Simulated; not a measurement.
## Geometry relaxation of Ti₁₆H₂N (part 2 of 4)

The same run, continued: Ti₁₆H₂N (slab, 19 atoms in the cell); DFT PBE+D3(BJ), scalar-relativistic, plane waves, PAW, spin-polarised; cutoff 420 eV, 4×4×1 k-mesh, Gaussian smearing of 0.1 eV, collinear spins. The structure derives from an entry of the Crystallography Open Database. The input holds or restrains some coordinates. It belongs to a series of runs on one base structure; here: 1 NH2 a cell, anchor, over a hollow Ti-Ti-Ti site.

Geometry of the input (Å; fractional positions):
```
5.7729  0.0000  0.0000
-2.8865  4.9995  0.0000
0.0000  0.0000  25.4750
Ti 0.3333  0.1667  0.3140
Ti 0.3333  0.6667  0.3140
Ti 0.8333  0.1667  0.3140
Ti 0.8333  0.6667  0.3140
Ti 0.1667  0.3333  0.4038
Ti 0.1667  0.8333  0.4038
Ti 0.6667  0.3333  0.4038
Ti 0.6667  0.8333  0.4038
Ti 0.3333  0.1667  0.4969
Ti 0.3333  0.6667  0.4969
Ti 0.8333  0.1667  0.4969
Ti 0.8333  0.6667  0.4969
Ti 0.1667  0.3333  0.5823
Ti 0.1667  0.8333  0.5823
Ti 0.6667  0.3333  0.5823
Ti 0.6667  0.8333  0.5823
N  0.0000  0.0000  0.6514
H  0.0798  0.1629  0.6755
H  -0.0798  -0.1629  0.6755
```

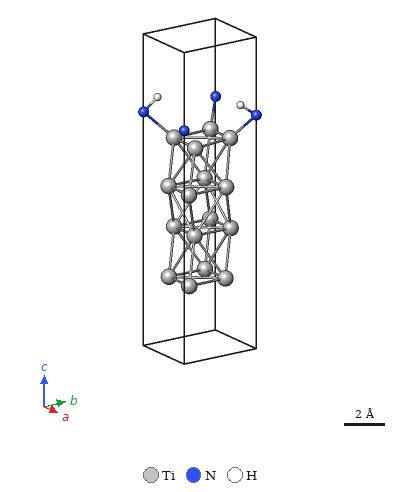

Fig. 1: The geometry at step 5 of the log (ball-and-stick view of the cell of the calculation, with the vacuum cut short, seen slightly off an axis).

### Log, continued
```
relax step   1: F+E_penalty+E_count = -40412.86171464 eV  Δ(F+E_penalty+E_count) = +0.000e0 eV  max|allowed force component| = 2.125e0 eV/Å  Δτ_max = 0.0000 Å  (15 SCF iters, dr2 threshold 4.00e-5 eV, accepted)
Initial density: handed on by an earlier stage of this run
Starting moments: Σ|m| = 1 μB on 1 of 19 sites; this step starts from the density that it was given
Initial wavefunctions: those handed on with the density
SCF iter   1: F=—  HF=-40413.419647 eV  |F-HF|=—  |Δ(HF+E_count)|=         —  Δρ=7.59e-3 (↑6.44e-3 ↓7.59e-3)  dr2=6.59e0  dr2_m=4.82e-2  M=-0.010 μB ∫|m|=0.072 μB  β_m=0.30  ethr=3.10e-3  p=0.191 e·Å  D=4.69e-2 V/Å  ΔV_dip=-1.20 eV  dr2_dipole=1.13e0  V_vac-E_F(+/−)=3.36/4.55 eV  ⟨swp⟩=3.9  Hψ=5396  notcnv=0  defer=2
efield: sawtooth ramp at fractional position 0.9748 (handed on by an earlier solve), width 0.0400; the density the first Hamiltonian is built on has a dipole p = 0.191 e·Å; the dipole correction subtracts the counter field D = 4.69e-2 V/Å, which shifts the + side's vacuum level by -1.20 eV against the − side's; the planar-averaged density in the ramp window peaks in size at 3.0e-6 e/Å³
preconditioner: auto → LDOS  [metal: Δε(μ)=0.022 eV  Ē_g=2.599 eV  σ=0.100 eV  W_gap=0.12  n_scr=124 (ndim 8)  ℏωp=11.4 eV  f_vac=0.549  D(μ)=29.73/eV (n_scr^D=266)]
spin=Collinear: LDOS preconditioning applied to the charge; magnetization (m = ρ↑ − ρ↓) channel mixes plain (no charge-response kernel on spin).
SCF iter   2: F=—  HF=-40413.303251 eV  |F-HF|=—  |Δ(HF+E_count)|=   1.16e-1  Δρ=5.02e-3 (↑4.46e-3 ↓5.02e-3)  dr2=3.33e0  dr2_m=2.66e-2  M=-0.012 μB ∫|m|=0.060 μB  β_m=0.52  ethr=3.10e-3  p=0.198 e·Å  D=4.88e-2 V/Å  ΔV_dip=-1.24 eV  dr2_dipole=7.04e-1  V_vac-E_F(+/−)=3.31/4.55 eV  ⟨swp⟩=1.5  Hψ=2770  notcnv=0  defer=4
density mixer auto → msr1: a metal under ldos (density of states about μ 3.34 of a free-electron gas's, 124 screened modes)
SCF iter   3: F=—  HF=-40413.234563 eV  |F-HF|=—  |Δ(HF+E_count)|=   6.87e-2  Δρ=9.94e-4 (↑9.94e-4 ↓9.61e-4)  dr2=7.67e-2  dr2_m=1.18e-3  M=-0.016 μB ∫|m|=0.034 μB  β_m=0.52  ethr=1.67e-3  p=0.194 e·Å  D=4.78e-2 V/Å  ΔV_dip=-1.22 eV  dr2_dipole=1.86e-2  V_vac-E_F(+/−)=3.32/4.53 eV  ⟨swp⟩=1.8  Hψ=2794  notcnv=0  defer=79
SCF iter   4: F=—  HF=-40413.237704 eV  |F-HF|=—  |Δ(HF+E_count)|=   3.14e-3  Δρ=3.76e-4 (↑3.76e-4 ↓3.09e-4)  dr2=1.08e-2  dr2_m=1.26e-4  M=-0.016 μB ∫|m|=0.026 μB  β_m=0.57  ethr=3.86e-5  p=0.194 e·Å  D=4.78e-2 V/Å  ΔV_dip=-1.22 eV  dr2_dipole=3.89e-3  V_vac-E_F(+/−)=3.32/4.53 eV  ⟨swp⟩=2.5  Hψ=3034  notcnv=0  defer=104
SCF iter   5: F=—  HF=-40413.238634 eV  |F-HF|=—  |Δ(HF+E_count)|=   9.31e-4  Δρ=1.14e-4 (↑1.06e-4 ↓1.14e-4)  dr2=8.85e-4  dr2_m=4.38e-6  M=-0.015 μB ∫|m|=0.022 μB  β_m=0.65  ethr=5.42e-6  p=0.191 e·Å  D=4.69e-2 V/Å  ΔV_dip=-1.20 eV  dr2_dipole=2.87e-4  V_vac-E_F(+/−)=3.34/4.53 eV  ⟨swp⟩=2.0  Hψ=3179  notcnv=0  defer=104
SCF iter   6: F=—  HF=-40413.238784 eV  |F-HF|=—  |Δ(HF+E_count)|=   1.49e-4  Δρ=4.55e-5 (↑4.55e-5 ↓4.26e-5)  dr2=5.81e-5  dr2_m=1.77e-6  M=-0.015 μB ∫|m|=0.020 μB  β_m=0.68  ethr=4.45e-7  p=0.190 e·Å  D=4.67e-2 V/Å  ΔV_dip=-1.19 eV  dr2_dipole=6.68e-7  V_vac-E_F(+/−)=3.34/4.53 eV  ⟨swp⟩=2.0  Hψ=3064  notcnv=0  defer=104
iter 7 did not close the SCF: its close was put off for a magnetic moment that had not settled (scf_convergence_deferred on its scf_iter line)
SCF iter   7: F=-40413.238804 eV  HF=-40413.238807 eV  |F-HF|=2.83e-6  |Δ(HF+E_count)|=   2.29e-5  Δρ=1.58e-5 (↑1.58e-5 ↓1.57e-5)  dr2=1.08e-5  dr2_m=3.28e-7  M=-0.014 μB ∫|m|=0.018 μB  β_m=0.69  ethr=2.92e-8  p=0.190 e·Å  D=4.67e-2 V/Å  ΔV_dip=-1.19 eV  dr2_dipole=1.99e-7  V_vac-E_F(+/−)=3.34/4.53 eV  ⟨swp⟩=28.8  Hψ=25156  notcnv=0
SCF iter   8: F=-40413.238811 eV  HF=-40413.238812 eV  |F-HF|=9.18e-7  |Δ(HF+E_count)|=   4.79e-6  Δρ=7.47e-6 (↑7.47e-6 ↓5.84e-6)  dr2=1.91e-6  dr2_m=9.62e-8  M=-0.014 μB ∫|m|=0.017 μB  ethr=5.45e-9  p=0.190 e·Å  D=4.67e-2 V/Å  ΔV_dip=-1.19 eV  dr2_dipole=2.29e-7  V_vac-E_F(+/−)=3.34/4.53 eV  ⟨swp⟩=12.4  Hψ=18336  notcnv=0
the starting moments were not kept: the SCF closed with an absolute magnetisation of 1.7e-2 μB, where they sum to 1 μB in size (1 site). That is at most 0.1 of that sum. Measured as dr2_m measures the in/out step, that magnetisation stands 9.1e-6 eV from none, at or under the dr2_threshold of 1.0e-4 eV: it is no larger than a step whose dr2_m would equal this threshold.
SCF 2 converged in 8 iterations: F = -40413.238811 eV  dr2 = 1.91e-6
relax step   2: F+E_penalty+E_count = -40413.23881073 eV  Δ(F+E_penalty+E_count) = -3.771e-1 eV  max|allowed force component| = 1.023e0 eV/Å  Δτ_max = 0.1940 Å  (8 SCF iters, dr2 threshold 1.00e-4 eV, accepted)
[... from here on the SCF iterations and repeated set-up lines of each step are left out, up to the last step ...]
SCF 3 converged in 7 iterations: F = -40413.303167 eV  dr2 = 2.14e-6
relax step   3: F+E_penalty+E_count = -40413.30316671 eV  Δ(F+E_penalty+E_count) = -6.436e-2 eV  max|allowed force component| = 2.262e-1 eV/Å  Δτ_max = 0.1440 Å  (7 SCF iters, dr2 threshold 6.54e-5 eV, accepted)
SCF 4 converged in 9 iterations: F = -40413.306042 eV  dr2 = 2.42e-9
relax step   4: F+E_penalty+E_count = -40413.30604211 eV  Δ(F+E_penalty+E_count) = -2.875e-3 eV  max|allowed force component| = 1.373e-1 eV/Å  Δτ_max = 0.0165 Å  (9 SCF iters, dr2 threshold 3.20e-6 eV, accepted)
SCF 5 converged in 16 iterations: F = -40413.307981 eV  dr2 = 8.14e-11
relax step   5: F+E_penalty+E_count = -40413.30798095 eV  Δ(F+E_penalty+E_count) = -1.939e-3 eV  max|allowed force component| = 1.272e-1 eV/Å  Δτ_max = 0.0301 Å  (16 SCF iters, accepted)
SCF 6 converged in 5 iterations: F = -40413.309485 eV  dr2 = 1.76e-6
relax step   6: F+E_penalty+E_count = -40413.30948474 eV  Δ(F+E_penalty+E_count) = -1.504e-3 eV  max|allowed force component| = 9.329e-2 eV/Å  Δτ_max = 0.0338 Å  (5 SCF iters, dr2 threshold 5.96e-6 eV, accepted)
SCF 7 converged in 6 iterations: F = -40413.311480 eV  dr2 = 2.53e-7
relax step   7: F+E_penalty+E_count = -40413.31148040 eV  Δ(F+E_penalty+E_count) = -1.996e-3 eV  max|allowed force component| = 7.728e-2 eV/Å  Δτ_max = 0.0773 Å  (6 SCF iters, dr2 threshold 4.68e-6 eV, accepted)
SCF 8 converged in 6 iterations: F = -40413.311900 eV  dr2 = 3.77e-8
relax step   8: F+E_penalty+E_count = -40413.31190018 eV  Δ(F+E_penalty+E_count) = -4.198e-4 eV  max|allowed force component| = 7.852e-3 eV/Å  Δτ_max = 0.0176 Å  (6 SCF iters, dr2 threshold 3.21e-6 eV, accepted)
iter 1 solved again at ethr=1.87e-11 eV; its pass at ethr=3.10e-3 eV (dr2=3.72e-8 eV) is discarded
SCF iter   1: F=—  HF=-40413.311900 eV  |F-HF|=—  |Δ(HF+E_count)|=         —  Δρ=8.22e-7 (↑8.22e-7 ↓7.75e-7)  dr2=3.68e-8  dr2_m=1.73e-9  M=-0.001 μB ∫|m|=0.001 μB  β_m=1.00  ethr=1.87e-11  p=0.195 e·Å  D=4.80e-2 V/Å  ΔV_dip=-1.22 eV  dr2_dipole=1.29e-8  V_vac-E_F(+/−)=3.31/4.53 eV  ⟨swp⟩=1.0  Hψ=5680  notcnv=0
efield: sawtooth ramp at fractional position 0.9748 (handed on by an earlier solve), width 0.0400; the density the first Hamiltonian is built on has a dipole p = 0.195 e·Å; the dipole correction subtracts the counter field D = 4.80e-2 V/Å, which shifts the + side's vacuum level by -1.22 eV against the − side's; the planar-averaged density in the ramp window peaks in size at 2.8e-6 e/Å³
preconditioner: auto → LDOS  [metal: Δε(μ)=0.015 eV  Ē_g=2.667 eV  σ=0.100 eV  W_gap=0.09  n_scr=80 (ndim 8)  ℏωp=11.4 eV  f_vac=0.550  D(μ)=25.95/eV (n_scr^D=206)]
spin=Collinear: LDOS preconditioning applied to the charge; magnetization (m = ρ↑ − ρ↓) channel mixes plain (no charge-response kernel on spin).
SCF iter   2: F=-40413.311900 eV  HF=-40413.311900 eV  |F-HF|=4.45e-9  |Δ(HF+E_count)|=   1.33e-8  Δρ=4.65e-7 (↑4.65e-7 ↓4.42e-7)  dr2=2.09e-8  dr2_m=8.70e-11  M=-0.001 μB ∫|m|=0.001 μB  ethr=1.85e-11  p=0.195 e·Å  D=4.80e-2 V/Å  ΔV_dip=-1.22 eV  dr2_dipole=7.74e-9  V_vac-E_F(+/−)=3.31/4.53 eV  ⟨swp⟩=8.3  Hψ=12780  notcnv=0
the starting moments were not kept: the SCF closed with an absolute magnetisation of 7.8e-4 μB, where they sum to 1 μB in size (1 site). That is at most 0.1 of that sum. Measured as dr2_m measures the in/out step, that magnetisation stands 1.9e-8 eV from none, at or under the dr2_threshold of 1.0e-7 eV: it is no larger than a step whose dr2_m would equal this threshold.
SCF 9 converged in 2 iterations: F = -40413.311900 eV  dr2 = 2.09e-8
relax step   9: F+E_penalty+E_count = -40413.31190020 eV  Δ(F+E_penalty+E_count) = -1.855e-8 eV  max|allowed force component| = 7.855e-3 eV/Å  Δτ_max = 0.0000 Å  (2 SCF iters, accepted)
SCF converged after 2 iterations
Stability not checked: this state was not tested for a lower state beside it, because the mixer in use, unlike msr1, does not test its closes by its own steps (another_mixer; see scf.mixing.algorithm and scf.lower_state_search)
Magnetization: -0.0006 μB (99.4997 up, 99.5003 down)
Absolute magnetization: 0.0008 μB (∫|ρ↑−ρ↓|, with the PAW one-centre terms)
Spin contamination: 0.0000 ħ² per cell (⟨S²⟩ above its minimum at these occupations)
Per-site moments (μB) at R_I (Å): [(-7.18669323467601e-5, 1.1672936592969128), (-9.415214073988447e-5, 1.167293659296913), (-7.344485829075895e-5, 1.1672936592969128), (-4.788889610663657e-5, 1.167293659296913), (1.3251620728072045e-5, 1.1672936592969128), (6.301768917832976e-6, 1.167293659296913), (1.868254906123522e-5, 1.1672936592969128), (6.2810017222552625e-6, 1.167293659296913), (-1.718970379084296e-6, 1.115198937143247), (-1.3037783424204217e-6, 1.1375674773428868), (-2.1843450797677114e-6, 1.1150197820096752), (-3.0889877254252536e-6, 1.1047371781253186), (2.2707417764665038e-7, 0.8855008650569955), (-3.0265698671597525e-5, 0.9142558958128377), (-6.446623599835072e-5, 1.1047371781253186), (-2.844818283151966e-5, 0.9140638031605838), (-5.16070395391773e-7, 0.42504951463726537), (-3.4860280253119457e-7, 0.42504951463726537), (-1.4138186135213261e-8, 0.4307515889636093)]
Free energy (F): -40413.311900 eV
Harris-Foulkes:  -40413.311900 eV  (|F-HF|=4.45e-9)
Internal energy: -40413.182133 eV  (E = F + TS)
E sigma→0 (E₀):  -40413.247017 eV
Entropy (-TS):   -0.129767 eV (-6.830 meV/atom)
Fermi energy:    2.918629 eV
Dipole field:    D = 0.047940 V/Å  (p = 0.194794 e·Å, saw-weighted, corrected)
Work function:   Φ+ = 3.3077 eV   Φ− = 4.5290 eV
Levels:          The Fermi level and band energies are counted from a zero that moves with the ramp; work functions are not
--- Per-component energies (eV) ---
  E_band       = -4566.057085
  E_kinetic    = 4525.282631
  E_local      = -223771.612134  (includes V_loc(G=0)·N_el)
  E_nonlocal   = 184.974400
  E_hartree    = 109647.094939
  E_xc         = -1634.697450
  E_vxc        = -2046.702995  (∫ρ·V_xc dr)
  E_paw        = -16894.098721  (= ΣΔE_a)
  E_vpaw       = -2761.580440  (= ΣTr[D̂ρ^β])
  E_aug_tail   = -0.000571  (compensation charges beyond the density's cutoff)
  E_efield     = 0.004669  (sawtooth field / dipole correction)
  E_vefield    = 9.352972  (∫n·V_field dr)
  E_ewald      = 87537.678611
  E_disp       = -7.808507  (pairwise vdW)
  E_smearing   = -0.129767  (= −TS)
  E_closure    = 0.000000  (closes the sum)
  Σ components = -40413.311900   (vs F -40413.311900, Δ=0.00e0)
--- Forces (eV/Å), atoms counted from 1 ---
  atom   1  Ti     0.01023130    -0.00307661     0.50668965
  atom   2  Ti     0.00013261     0.01806529     0.46416129
  atom   3  Ti    -0.01004500    -0.00308474     0.50663195
  atom   4  Ti     0.00011506     0.00055260     0.51245279
  atom   5  Ti     0.00021871    -0.08220813    -0.54568020
  atom   6  Ti    -0.02533763    -0.00452822    -0.48321634
  atom   7  Ti     0.00046402     0.08458417    -0.47598773
  atom   8  Ti     0.02555057    -0.00485515    -0.48327386
  atom   9  Ti    -0.00028369     0.00164109     0.00017931
  atom  10  Ti     0.00050505    -0.00090403    -0.00232241
  atom  11  Ti     0.00041510     0.00141614     0.00018364
  atom  12  Ti     0.00044087    -0.00082162     0.00098037
  atom  13  Ti    -0.00045179     0.00033725    -0.00275937
  atom  14  Ti     0.00097328    -0.00028145     0.00355897
  atom  15  Ti    -0.00076392    -0.00173207     0.00108641
  atom  16  Ti    -0.00163857    -0.00028713     0.00409646
  atom  17  N     -0.00025371     0.00665479    -0.00759639
  atom  18  H      0.00037002    -0.00360148    -0.00168083
  atom  19  H     -0.00062567    -0.00785549     0.00260107
  max |Σ_I F_I| component: 1.05e-4 eV/Å
--- Band table (eV; the first three rows and the last of 20) ---
  k-point 0 ↑: bands = ["-53.9317", "-53.8899", "-53.8369", "-53.8362", "-53.8355", "-53.8052", "-53.7768", "-53.7474", "-53.7109", "-53.6223", "-53.6208", "-53.6202", "-53.6098", "-53.5512", "-53.5474", "-53.5204", "-30.4666", "-30.4304", "-30.4270", "-30.4246", "-30.4191", "-30.3998", "-30.3921", "-30.3655", "-30.3617", "-30.3460", "-30.3454", "-30.3053", "-30.2876", "-30.2770", "-30.1091", "-30.1054", "-30.1034", "-30.0563", "-30.0366", "-30.0160", "-29.9839", "-29.9837", "-29.9783", "-29.9769", "-29.9490", "-29.9420", "-29.9295", "-29.8614", "-29.8607", "-29.8523", "-29.8474", "-29.8473", "-29.8104", "-29.8093", "-29.7873", "-29.7854", "-29.7788", "-29.7654", "-29.7552", "-29.7485", "-29.7007", "-29.6834", "-29.6763", "-29.6732", "-29.6578", "-29.6576", "-29.5723", "-29.5666", "-14.8891", "-6.1869", "-3.9433", "-2.8303", "-1.7529", "-1.4668", "-0.5787", "0.0687", "0.3491", "0.3503", "0.3514", "0.5008", "0.5078", "0.5370", "0.7093", "0.7245", "0.7445", "0.8972", "1.0056", "1.0335", "1.4162", "1.4195", "1.6371", "1.8007", "1.8223", "1.9824", "2.1861", "2.2047", "2.2432", "2.6457", "2.8408", "2.9647", "3.0249", "3.1520", "3.3505", "3.3841", "3.4020", "3.4257", "3.6216", "3.6470", "3.6653", "3.6689", "3.6913", "3.7144", "3.7231", "3.7439", "3.7846", "3.8401", "4.0154", "4.0276", "4.0305", "4.0685", "4.0730", "4.0884", "4.1976", "4.2018"]
  k-point 1 ↑: bands = ["-53.9179", "-53.8768", "-53.8503", "-53.8369", "-53.8356", "-53.8135", "-53.7769", "-53.7519", "-53.6984", "-53.6349", "-53.6214", "-53.6208", "-53.6009", "-53.5540", "-53.5512", "-53.5223", "-30.4295", "-30.3898", "-30.3846", "-30.3803", "-30.3612", "-30.3608", "-30.3465", "-30.3355", "-30.3273", "-30.3166", "-30.3095", "-30.2850", "-30.2703", "-30.2603", "-30.1073", "-30.0992", "-30.0882", "-30.0528", "-30.0388", "-30.0316", "-30.0154", "-30.0092", "-29.9985", "-29.9806", "-29.9649", "-29.9620", "-29.9246", "-29.9239", "-29.8765", "-29.8673", "-29.8602", "-29.8566", "-29.8455", "-29.8332", "-29.8254", "-29.8203", "-29.7667", "-29.7510", "-29.7458", "-29.7436", "-29.7324", "-29.7149", "-29.7114", "-29.6816", "-29.6788", "-29.6647", "-29.6367", "-29.5863", "-14.8855", "-6.2093", "-3.8564", "-2.4120", "-1.4411", "-1.3571", "-0.1976", "-0.0590", "0.3342", "0.4469", "0.5217", "0.5327", "0.7158", "0.7389", "0.7960", "0.9484", "0.9742", "1.1433", "1.2700", "1.2848", "1.5798", "1.5833", "1.7337", "1.9115", "1.9769", "2.0378", "2.1541", "2.2523", "2.2885", "2.4951", "2.7257", "2.9360", "2.9480", "2.9640", "3.0458", "3.1080", "3.1177", "3.1965", "3.2981", "3.3533", "3.4336", "3.4883", "3.5851", "3.6367", "3.6721", "3.7273", "3.7652", "3.8153", "3.8305", "3.8461", "3.8752", "3.8917", "3.9180", "3.9776", "4.0418", "4.0481"]
```

Run time: the PBE+D3(BJ) relaxation behind this (19 atoms in its input) took 10 min on 8 threads of Intel Xeon at 2.5 GHz (Skylake/Cascade Lake), with a peak memory of 3.9 GiB. Command: `dft run input.yaml --threads 8 --pin off --max-ram 20480MiB --backend cpu --events-out ev --progress --plain --runs-dir out`. The host was shared with other jobs. The program was a development build.
